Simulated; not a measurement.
**Run report: AlRu, geometry relaxation (part 2 of 3)**

Continued. System: AlRu (slab, 32 atoms in the cell). Method: DFT PBE+D3(BJ), scalar-relativistic, plane waves, PAW, no spin polarisation; cutoff 420 eV, 5×4×1 k-mesh, Gaussian smearing of 0.1 eV. The structure derives from an entry of the Crystallography Open Database. The input holds or restrains some coordinates. It belongs to a series of runs on one base structure; here: clean slab, lower half held.

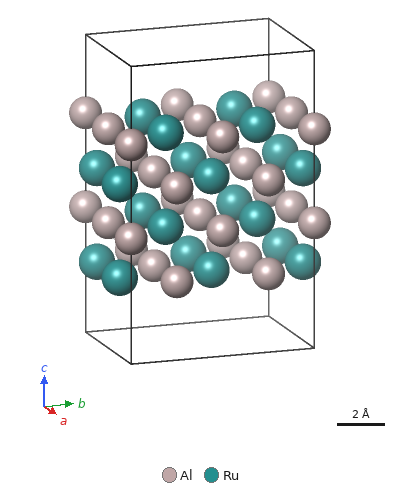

*The geometry at step 3 of the log (spheres-only view of the cell of the calculation, with the vacuum cut short, seen slightly off an axis).*

**Log, continued**
```
SCF iter   1: F=—  HF=-102677.845125 eV  |F-HF|=—  |Δ(HF+E_count)|=         —  Δρ=1.43e-3  dr2=7.99e-2  ethr=2.62e-5  p=-0.000 e·Å  D=-6.77e-7 V/Å  ΔV_dip=0.00 eV  dr2_dipole=1.84e-2  V_vac-E_F(+/−)=4.71/4.71 eV  ⟨swp⟩=1.2  Hψ=3917  notcnv=0  defer=157
efield: sawtooth ramp at fractional position 0.9800 (handed on by an earlier solve), width 0.0400; the density the first Hamiltonian is built on has a dipole p = -0.000 e·Å; the dipole correction subtracts the counter field D = -6.77e-7 V/Å, which shifts the + side's vacuum level by +0.00 eV against the − side's; the planar-averaged density in the ramp window peaks in size at 1.3e-6 e/Å³
preconditioner: auto → LDOS  [metal: Δε(μ)=0.024 eV  Ē_g=5.022 eV  σ=0.100 eV  W_gap=0.13  n_scr=196 (ndim 8)  ℏωp=14.4 eV  f_vac=0.556  D(μ)=32.41/eV (n_scr^D=206)  β→1.0]
SCF iter   2: F=—  HF=-102677.843034 eV  |F-HF|=—  |Δ(HF+E_count)|=   2.09e-3  Δρ=5.34e-4  dr2=5.67e-3  ethr=2.62e-5  p=0.000 e·Å  D=3.98e-5 V/Å  ΔV_dip=-0.00 eV  dr2_dipole=8.28e-5  V_vac-E_F(+/−)=4.71/4.71 eV  ⟨swp⟩=2.0  Hψ=2116  notcnv=0  defer=157
SCF iter   3: F=—  HF=-102677.843271 eV  |F-HF|=—  |Δ(HF+E_count)|=   2.37e-4  Δρ=3.78e-4  dr2=5.87e-3  ethr=1.87e-6  p=0.000 e·Å  D=7.56e-5 V/Å  ΔV_dip=-0.00 eV  dr2_dipole=4.20e-6  V_vac-E_F(+/−)=4.70/4.71 eV  ⟨swp⟩=3.0  Hψ=3420  notcnv=0  defer=157
SCF iter   4: F=—  HF=-102677.842105 eV  |F-HF|=—  |Δ(HF+E_count)|=   1.17e-3  Δρ=9.91e-5  dr2=2.02e-4  ethr=1.87e-6  p=-0.000 e·Å  D=-6.34e-7 V/Å  ΔV_dip=0.00 eV  dr2_dipole=1.65e-6  V_vac-E_F(+/−)=4.71/4.71 eV  ⟨swp⟩=2.3  Hψ=2487  notcnv=0  defer=157
SCF iter   5: F=—  HF=-102677.842002 eV  |F-HF|=—  |Δ(HF+E_count)|=   1.02e-4  Δρ=2.72e-5  dr2=2.91e-5  ethr=6.65e-8  p=-0.000 e·Å  D=-2.98e-5 V/Å  ΔV_dip=0.00 eV  dr2_dipole=2.00e-7  V_vac-E_F(+/−)=4.71/4.71 eV  ⟨swp⟩=2.2  Hψ=2673  notcnv=0  defer=157
SCF iter   6: F=-102677.842014 eV  HF=-102677.842015 eV  |F-HF|=6.50e-7  |Δ(HF+E_count)|=   1.24e-5  Δρ=8.49e-6  dr2=1.91e-6  ethr=9.07e-10  p=-0.000 e·Å  D=-4.43e-5 V/Å  ΔV_dip=0.00 eV  dr2_dipole=3.69e-7  V_vac-E_F(+/−)=4.71/4.71 eV  ⟨swp⟩=20.7  Hψ=17481  notcnv=0
SCF 2 converged in 6 iterations: F = -102677.842014 eV  dr2 = 1.91e-6
relax step   2: F+E_penalty+E_count = -102677.84201416 eV  Δ(F+E_penalty+E_count) = -7.666e-3 eV  max|allowed force component| = 2.263e-2 eV/Å  Δτ_max = 0.0194 Å  (6 SCF iters, dr2 threshold 2.76e-6 eV, accepted)
iter 1 solved again at ethr=6.97e-10 eV; its pass at ethr=3.10e-3 eV (dr2=2.12e-6 eV) is discarded
SCF iter   1: F=—  HF=-102677.841491 eV  |F-HF|=—  |Δ(HF+E_count)|=         —  Δρ=9.27e-6  dr2=2.13e-6  ethr=6.97e-10  p=-0.000 e·Å  D=-4.43e-5 V/Å  ΔV_dip=0.00 eV  dr2_dipole=3.76e-7  V_vac-E_F(+/−)=4.71/4.71 eV  ⟨swp⟩=1.0  Hψ=3888  notcnv=0
efield: sawtooth ramp at fractional position 0.9800 (handed on by an earlier solve), width 0.0400; the density the first Hamiltonian is built on has a dipole p = -0.000 e·Å; the dipole correction subtracts the counter field D = -4.43e-5 V/Å, which shifts the + side's vacuum level by +0.00 eV against the − side's; the planar-averaged density in the ramp window peaks in size at 1.3e-6 e/Å³
preconditioner: auto → LDOS  [metal: Δε(μ)=0.023 eV  Ē_g=5.020 eV  σ=0.100 eV  W_gap=0.13  n_scr=196 (ndim 8)  ℏωp=14.4 eV  f_vac=0.556  D(μ)=32.33/eV (n_scr^D=200)  β→1.0]
SCF iter   2: F=—  HF=-102677.842016 eV  |F-HF|=—  |Δ(HF+E_count)|=   5.25e-4  Δρ=8.11e-6  dr2=1.58e-6  ethr=6.97e-10  p=-0.000 e·Å  D=-5.68e-5 V/Å  ΔV_dip=0.00 eV  dr2_dipole=6.69e-8  V_vac-E_F(+/−)=4.71/4.71 eV  ⟨swp⟩=2.0  Hψ=2621  notcnv=0
SCF iter   3: F=—  HF=-102677.842016 eV  |F-HF|=—  |Δ(HF+E_count)|=   1.58e-7  Δρ=2.27e-6  dr2=1.21e-7  ethr=5.21e-10  p=-0.000 e·Å  D=-5.11e-5 V/Å  ΔV_dip=0.00 eV  dr2_dipole=5.38e-9  V_vac-E_F(+/−)=4.71/4.71 eV  ⟨swp⟩=2.4  Hψ=2304  notcnv=0
SCF iter   4: F=-102677.842016 eV  HF=-102677.842016 eV  |F-HF|=4.15e-8  |Δ(HF+E_count)|=   1.02e-7  Δρ=8.91e-7  dr2=2.76e-8  ethr=3.29e-11  p=-0.000 e·Å  D=-5.17e-5 V/Å  ΔV_dip=0.00 eV  dr2_dipole=6.46e-10  V_vac-E_F(+/−)=4.71/4.71 eV  ⟨swp⟩=13.7  Hψ=12836  notcnv=0
SCF 3 converged in 4 iterations: F = -102677.842016 eV  dr2 = 2.76e-8
relax step   3: F+E_penalty+E_count = -102677.84201596 eV  Δ(F+E_penalty+E_count) = -1.796e-6 eV  max|allowed force component| = 2.258e-2 eV/Å  Δτ_max = 0.0000 Å  (4 SCF iters, accepted)
WARN: The output density's exchange-correlation potential varies sharply where the density is thin. Do not read a vacuum level from v_tot or v_xc, or from such a field of the output density. On a cell that repeats whose density bears no net charge and no dipole along the vacuum's axis use v_es (v_loc + v_h of the components); under efield.dipole_correction with no amplitude use v_es + v_field, which holds any external_charges[].barrier, or the levels of the report's work_function block, which leave it out; under a non-zero efield.amplitude the vacuum is tilted and has no level; on a cell that repeats and bears such a dipole with no correction it is tilted too, and efield.dipole_correction with no amplitude gives each side of its ramp a level where efield: is served; in a cell that repeats whose density bears a net charge (total_charge, or a fill off its count) it is curved and has none; of a slab under crystal.periodic whose density bears no net charge use v_es, which has a level on each side, short of where the two are joined; of another it falls or rises all the way out and has none; of a slab beside external_charges read slab_vacuum_level instead, which it has where they leave it neutral. The grid or the basis barely resolves most such structure, and the values can differ between equally converged runs; as a rule a tighter scf.convergence.dr2_threshold does not remove it. Where the density itself ripples (under the LDA too) a higher basis.ecutwfc lessens it. The files hold the spikes' plane waves up to the density's cutoff. Files: v_tot_of_output_density and the like, and their columns of v_z.tsv (output.write_potential); v_xc_of_output_density and the like, and their columns of v_comp_z.tsv (output.write_potential_components). Measured: with its Gaussian average of σ = 0.25 Å subtracted twice, the exchange-correlation potential is over 0.1 eV at 56 of the grid points where the equally averaged density (valence and model cores) is under 1e-3 e/Å³, and 0.159 eV at the most among them, at an averaged density of 8.3e-9 e/Å³. The input density's (outcome.potential() and, of a run that writes arrays, v_tot and v_xc) is over 0.1 eV, so measured, at 12 points of its own thin density, 0.110 eV at the most. See output.write_potential in the manual, Limitations
SCF converged after 4 iterations
Free energy (F): -102677.842016 eV
Harris-Foulkes:  -102677.842016 eV  (|F-HF|=4.15e-8)
Internal energy: -102677.680367 eV  (E = F + TS)
E sigma→0 (E₀):  -102677.761191 eV
Entropy (-TS):   -0.161649 eV (-5.052 meV/atom)
Fermi energy:    3.041740 eV
Dipole field:    D = -0.000066 V/Å  (p = -0.000424 e·Å, saw-weighted, corrected)
Work function:   Φ+ = 4.7080 eV   Φ− = 4.7065 eV
Levels:          The Fermi level and band energies are counted from a zero that moves with the ramp; work functions are not
--- Per-component energies (eV) ---
  E_band       = -5868.542683
  E_kinetic    = 8668.359912
  E_local      = -300090.602169  (includes V_loc(G=0)·N_el)
  E_nonlocal   = 5685.558588
  E_hartree    = 143903.350111
  E_xc         = -3695.598409
  E_vxc        = -4303.876707  (∫ρ·V_xc dr)
  E_paw        = -62870.195356  (= ΣΔE_a)
  E_vpaw       = -3634.655187  (= ΣTr[D̂ρ^β])
  E_aug_tail   = -0.002868  (compensation charges beyond the density's cutoff)
  E_efield     = 0.000000  (sawtooth field / dipole correction)
  E_vefield    = -0.000126  (∫n·V_field dr)
  E_ewald      = 105733.655546
  E_disp       = -12.205722  (pairwise vdW)
  E_smearing   = -0.161649  (= −TS)
  E_closure    = 0.000000  (closes the sum)
  Σ components = -102677.842016   (vs F -102677.842016, Δ=0.00e0)
--- Forces (eV/Å), atoms counted from 1 ---
  atom   1  Al     0.00000000     0.00000000    -0.06716561
  atom   2  Al     0.00000000     0.00000000    -0.06716561
  atom   3  Al     0.00000000     0.00000000    -0.06716561
  atom   4  Al    -0.00000000     0.00000000    -0.06716561
  atom   5  Ru    -0.00000000     0.00000000    -0.02667290
  atom   6  Ru     0.00000000     0.00000000    -0.02667290
  atom   7  Ru     0.00000000     0.00000000    -0.02667290
  atom   8  Ru    -0.00000000     0.00000000    -0.02667290
  atom   9  Al    -0.00000000     0.00000000    -0.04158981
  atom  10  Al    -0.00000000     0.00000000    -0.04158981
  atom  11  Al     0.00000000     0.00000000    -0.04158981
  atom  12  Al     0.00000000     0.00000000    -0.04158981
  atom  13  Ru     0.00000000     0.00000000     0.11858794
  atom  14  Ru     0.00000000     0.00000000     0.11858794
  atom  15  Ru    -0.00000000     0.00000000     0.11858794
  atom  16  Ru     0.00000000     0.00000000     0.11858794
  atom  17  Al    -0.00000000     0.00000000     0.01852700
  atom  18  Al    -0.00000000     0.00000000     0.01852700
  atom  19  Al    -0.00000000     0.00000000     0.01852700
  atom  20  Al     0.00000000     0.00000000     0.01852700
  atom  21  Ru    -0.00000000     0.00000000    -0.00047894
  atom  22  Ru     0.00000000     0.00000000    -0.00047894
  atom  23  Ru    -0.00000000     0.00000000    -0.00047894
  atom  24  Ru     0.00000000     0.00000000    -0.00047894
  atom  25  Al    -0.00000000     0.00000000     0.02136267
  atom  26  Al    -0.00000000     0.00000000     0.02136267
  atom  27  Al    -0.00000000     0.00000000     0.02136267
  atom  28  Al    -0.00000000     0.00000000     0.02136267
  atom  29  Ru    -0.00000000     0.00000000    -0.02257821
  atom  30  Ru    -0.00000000     0.00000000    -0.02257821
  atom  31  Ru     0.00000000     0.00000000    -0.02257821
  atom  32  Ru    -0.00000000     0.00000000    -0.02257821
  max |Σ_I F_I| component: 3.14e-5 eV/Å
--- Band table (eV; the first three rows and the last of 9) ---
  k-point 0: bands = ["-68.8524", "-68.8448", "-68.8408", "-68.8355", "-68.8342", "-68.8282", "-68.8242", "-68.8176", "-68.6698", "-68.6695", "-68.6678", "-68.6676", "-68.6535", "-68.6531", "-68.6516", "-68.6512", "-39.0247", "-39.0108", "-39.0065", "-38.9968", "-38.9854", "-38.9844", "-38.9680", "-38.9624", "-38.9587", "-38.9577", "-38.9447", "-38.9381", "-38.8704", "-38.8687", "-38.8663", "-38.8660", "-38.8545", "-38.8545", "-38.8515", "-38.8515", "-38.8478", "-38.8477", "-38.8439", "-38.8436",
      "-38.8043", "-38.7957", "-38.7914", "-38.7838", "-38.7248", "-38.7162", "-38.7150", "-38.7149", "-38.7041", "-38.6965", "-38.6951", "-38.6951", "-38.6558", "-38.6537", "-38.6513", "-38.6512", "-38.6470", "-38.6462", "-38.6440", "-38.6433", "-38.6349", "-38.6312", "-38.6306", "-38.6288", "-6.3004", "-5.0287", "-4.1724", "-4.1718", "-3.4955", "-2.9932", "-2.9903", "-2.9720", "-2.9237", "-2.9181", "-2.5400", "-2.4222", "-2.4138", "-2.2180", "-2.2067", "-2.0298",
      "-1.5870", "-1.5821", "-1.4897", "-1.3956", "-1.2077", "-0.6932", "-0.6857", "-0.6145", "-0.5436", "-0.5420", "-0.5268", "-0.5254", "-0.5247", "-0.4643", "-0.2098", "0.1111", "0.1574", "0.1598", "0.1776", "0.2754", "0.2808", "0.2867", "0.2888", "0.2926", "0.4326", "0.5236", "0.5243", "0.7137", "0.8563", "1.0213", "1.0627", "1.3194", "1.3227", "1.3305", "1.4198", "1.4200", "1.4558", "1.4571", "1.4831", "1.4837",
      "1.4910", "1.5516", "1.5524", "1.6528", "1.6544", "1.6751", "1.8751", "1.9147", "2.1655", "2.1680", "2.1694", "2.2338", "2.2919", "2.3058", "2.3301", "2.3304", "2.3663", "2.4243", "2.5929", "2.5995", "2.6090", "2.6486", "2.6600", "2.6701", "2.8177", "2.9123", "2.9383", "2.9497", "2.9540", "3.0814", "3.1066", "3.2011", "3.2102", "3.2949", "3.3621", "3.3639", "3.6112", "3.6174", "3.6608", "3.6656",
      "3.7963", "3.9965", "4.1768", "4.3527", "4.3580", "5.1892", "5.1920", "5.3406", "5.5026", "5.5374", "5.5629", "5.6780", "5.6934", "5.8808", "6.4782", "6.4850", "6.5564", "6.6830", "6.6888", "6.9063", "6.9396", "7.2978", "7.3586", "7.3988"]
  k-point 1: bands = ["-68.8517", "-68.8468", "-68.8389", "-68.8348", "-68.8348", "-68.8301", "-68.8224", "-68.8182", "-68.6697", "-68.6695", "-68.6678", "-68.6676", "-68.6535", "-68.6532", "-68.6515", "-68.6513", "-39.0234", "-39.0147", "-39.0032", "-38.9976", "-38.9852", "-38.9790", "-38.9719", "-38.9646", "-38.9588", "-38.9529", "-38.9479", "-38.9401", "-38.8707", "-38.8705", "-38.8674", "-38.8623", "-38.8545", "-38.8545", "-38.8515", "-38.8515", "-38.8492", "-38.8484", "-38.8450", "-38.8400",
      "-38.8035", "-38.7980", "-38.7892", "-38.7844", "-38.7209", "-38.7199", "-38.7183", "-38.7112", "-38.7006", "-38.6999", "-38.6986", "-38.6916", "-38.6559", "-38.6547", "-38.6520", "-38.6498", "-38.6469", "-38.6463", "-38.6439", "-38.6434", "-38.6336", "-38.6334", "-38.6310", "-38.6278", "-6.1518", "-5.0319", "-4.8869", "-3.8365", "-3.3534", "-3.2620", "-2.8882", "-2.8782", "-2.8564", "-2.6064", "-2.5082", "-2.3677", "-2.2629", "-2.2401", "-2.0713", "-2.0540",
      "-2.0436", "-1.5693", "-1.2650", "-1.2134", "-1.1461", "-1.0703", "-0.7867", "-0.7443", "-0.7330", "-0.6588", "-0.5379", "-0.4905", "-0.4755", "-0.3557", "-0.2628", "-0.2430", "-0.2084", "0.0651", "0.1747", "0.2238", "0.2979", "0.3353", "0.4840", "0.5054", "0.5602", "0.5736", "0.6932", "0.8027", "0.9062", "0.9605", "1.0132", "1.1503", "1.1645", "1.2065", "1.3670", "1.4532", "1.4707", "1.5326", "1.5404", "1.5916",
      "1.5936", "1.5941", "1.6739", "1.8180", "1.8182", "1.8348", "1.8429", "1.9814", "2.0261", "2.1445", "2.1491", "2.1885", "2.2136", "2.2589", "2.2601", "2.2917", "2.3539", "2.3775", "2.3906", "2.5513", "2.6222", "2.7076", "2.7701", "2.8206", "2.8245", "2.8939", "3.0677", "3.0911", "3.1785", "3.2044", "3.2192", "3.2400", "3.2661", "3.2816", "3.3534", "3.3800", "3.4376", "3.4759", "3.5882", "3.6824",
      "3.8042", "4.2259", "4.2619", "4.2630", "4.6995", "5.1980", "5.2265", "5.3027", "5.3030", "5.4349", "5.4355", "5.4782", "5.6871", "5.7587", "6.0799", "6.2778", "6.2999", "6.9118", "6.9528", "6.9897", "7.3853", "7.4280", "7.5159", "7.6979"]
```

Cost: a run of the PBE+D3(BJ) relaxation behind this (32 atoms in its input) took 4.9 min on 4 threads of Intel Xeon at 2.5 GHz (Skylake/Cascade Lake), with a peak memory of 4.3 GiB. Launch command: `dft run input.yaml --threads 4 --pin off --max-ram 10240MiB --backend cpu --events-out ev --progress --plain --runs-dir out`. The host was shared, and the program was a development build.
